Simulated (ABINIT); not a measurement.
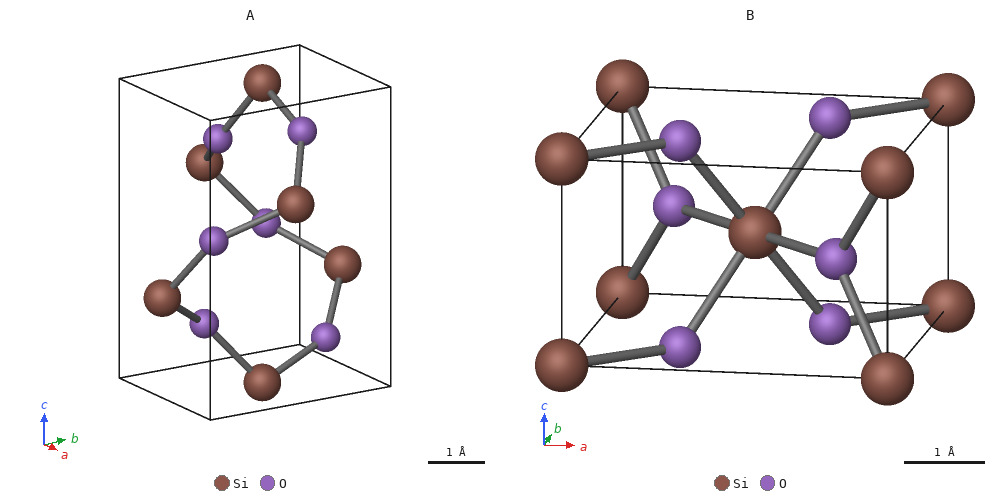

Two structures of SiO₂, each relaxed (cell and atoms) at zero pressure; conventional cells in solid outline, small ones repeated, each panel with its own scale. Alike in all runs: ABINIT 10.8.3 (patched build); functional PBEsol; potentials JTH PAW PBE v2.0; cutoff 626 eV; occupations fermi-dirac, width 0.05 eV; no spin polarisation; no spin-orbit coupling. The k meshes have like spacings.

**Name the structure in each panel.**

A: 9 atoms a cell on a primitive hexagonal lattice, P3₁21; B: rutile, P4₂/mnm.

**Which of these is lowest in energy, and how far above it do the others lie?**

A, then B (+76 meV/atom), static energies at zero smearing.

**Could pressure favour another of these structures?**

B is denser (7.8 against 12.9 Å³/atom), so pressure favours it. Setting PΔV equal to ΔE at fixed volumes gives a first estimate of 2.4 GPa for the crossing; compression of both forms, other phases and heat would move it.

**Collect the results in a table.**

| panel | space group | E − E(lowest) (meV/atom) | volume (Å³/atom) | gap (eV) |
| --- | --- | --- | --- | --- |
| A | P3₁21 | 0 | 12.9 | 5.75 |
| B | P4₂/mnm | 76 | 7.8 | 5.44 |

The starts are database entries or structure types tried for this composition, and the most stable form need not be among them. Gaps are the least found on the k-mesh, which misses some points of high symmetry; where the band edges lie there, the true gap is smaller, at times by an eV.

Caveat: semilocal functionals give gaps below the measured ones.

Cost: of two timed runs behind this (PBEsol cell relaxation; inputs of 6 to 9 atoms), the shorter took 3.9 min of wall time and the longer 11 min, on 1 to 4 threads or MPI ranks of Arm Neoverse V1 or Arm Neoverse V2. Launch command of the longer: `mpirun --bind-to none -np 4 abinit run.abi > log 2>&1`. The hosts were shared with other jobs, which can slow a run.
